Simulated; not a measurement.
# Geometry relaxation, with input and output: Cd15Te16 (part 4 of 4)

Cd15Te16 (defect cell, 31 atoms in the cell); DFT PBE, scalar-relativistic, plane waves, PAW, spin-polarised; cutoff 420 eV, 2×2×2 k-mesh, Gaussian smearing of 0.01 eV, collinear spins. The structure derives from a Materials Project entry. It belongs to a series of runs on one base structure; here: Cd vacancy (site a), charge +0, atoms relaxed at the host's cell.

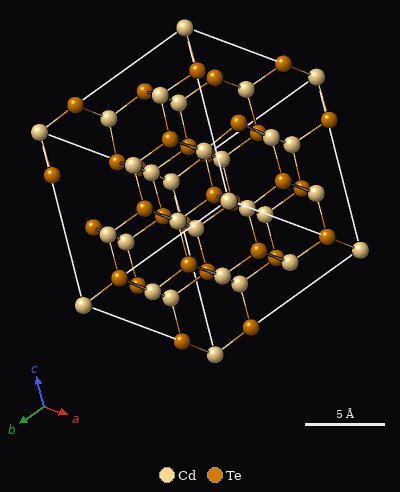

Figure 1. The geometry at step 4 of the log (ball-and-stick view of the cell of the calculation, seen at an oblique angle).

### Input file
```yaml
crystal:
  lattice:
    - [6.6192623106, -6.6192623106, 6.6192623106]
    - [-6.6192623106, 6.6192623106, 6.6192623106]
    - [-6.6192623106, -6.6192623106, -6.6192623106]
  atoms:
    - { symbol: Cd, position: [0.5, 0.0, 0.5] }
    - { symbol: Cd, position: [0.75, 0.0, 0.25] }
    - { symbol: Cd, position: [0.0, 0.25, 0.75] }
    - { symbol: Cd, position: [0.25, 0.25, 0.5] }
    - { symbol: Cd, position: [0.0, 0.0, 0.0] }
    - { symbol: Cd, position: [0.75, 0.5, 0.75] }
    - { symbol: Cd, position: [0.5, 0.25, 0.25] }
    - { symbol: Cd, position: [0.75, 0.25, 0.0] }
    - { symbol: Cd, position: [0.0, 0.5, 0.5] }
    - { symbol: Cd, position: [0.5, 0.75, 0.75] }
    - { symbol: Cd, position: [0.25, 0.5, 0.25] }
    - { symbol: Cd, position: [0.75, 0.75, 0.5] }
    - { symbol: Cd, position: [0.5, 0.5, 0.0] }
    - { symbol: Cd, position: [0.0, 0.75, 0.25] }
    - { symbol: Cd, position: [0.25, 0.75, 0.0] }
    - { symbol: Te, position: [0.2533169336, -0.0013652837, 0.5040003864], spin: 0.5 }
    - { symbol: Te, position: [0.5, 0.0, 0.25] }
    - { symbol: Te, position: [0.75, 0.0, 0.0] }
    - { symbol: Te, position: [0.0, 0.25, 0.5] }
    - { symbol: Te, position: [0.25, 0.25, 0.25] }
    - { symbol: Te, position: [3.94263e-05, 0.0017594695, 0.7514129548], spin: 0.5 }
    - { symbol: Te, position: [0.75, 0.5, 0.5] }
    - { symbol: Te, position: [0.5088354897, 0.2606533585, 0.0079742803], spin: 0.5 }
    - { symbol: Te, position: [0.75, 0.25, 0.75] }
    - { symbol: Te, position: [0.0, 0.5, 0.25] }
    - { symbol: Te, position: [0.5, 0.75, 0.5] }
    - { symbol: Te, position: [0.25, 0.5, 0.0] }
    - { symbol: Te, position: [0.75, 0.75, 0.25] }
    - { symbol: Te, position: [0.5, 0.5, 0.75] }
    - { symbol: Te, position: [0.0, 0.75, 0.0] }
    - { symbol: Te, position: [0.246021739, 0.7517790557, 0.7540638139], spin: 0.5 }
  host:
    lattice:
      - [0.0, 3.3096311553, 3.3096311553]
      - [3.3096311553, 0.0, 3.3096311553]
      - [3.3096311553, 3.3096311553, 0.0]
    atoms:
      - { symbol: Cd, position: [0.0, 0.0, 0.0] }
      - { symbol: Te, position: [0.25, 0.25, 0.25] }
basis:
  ecutwfc: 420
  xc_grid: 2
kpoints:
  mp_grid: { grid: [2, 2, 2], shift: [0.5, 0.5, 0.5] }
hamiltonian:
  xc: pbe
scf:
  occupations: { method: gaussian, width: 0.01 }
output:
  forces: true
  stress: false
  eigenvalues: true
  populations: true
  charged_corrections:
    defect_position: [0.25, 0.0, 0.75]
    epsilon: [[12.6022, 0.0, 0.0], [0.0, 12.6022, 0.0], [0.0, 0.0, 12.6022]]
  write_density: true
  write_potential: true
  elf: true
  volumetric_format: npy
magnetization:
  spin_polarized: true
relax:
  adjacent_minimum: "off"
  f_tol: 0.025
  max_steps: 45
```

Launched with:
```bash
dft run input.yaml --threads 4 --pin off --max-ram 10240MiB --backend cpu --events-out ev --progress --plain --runs-dir out
```

### Summary

- outcome: converged
- electrons treated: 556
- free energy: −235508.1923 eV
- Fermi energy: 6.062 eV
- gap on the k-point mesh: none (metallic)
- net moment of the cell: 2.00 μB
- integrated absolute moment: 2.06 μB
- final volume: 1160.08 Å³
- largest force (length of the vector) at the end: 0.007 eV/Å
- hardware: 4 threads of Oxide Virtual Turin-like (Zen 5), 32 GiB of memory available, shared host
- wall time: 9.4 min (CPU time 33 min)
- peak memory: 7.1 GiB
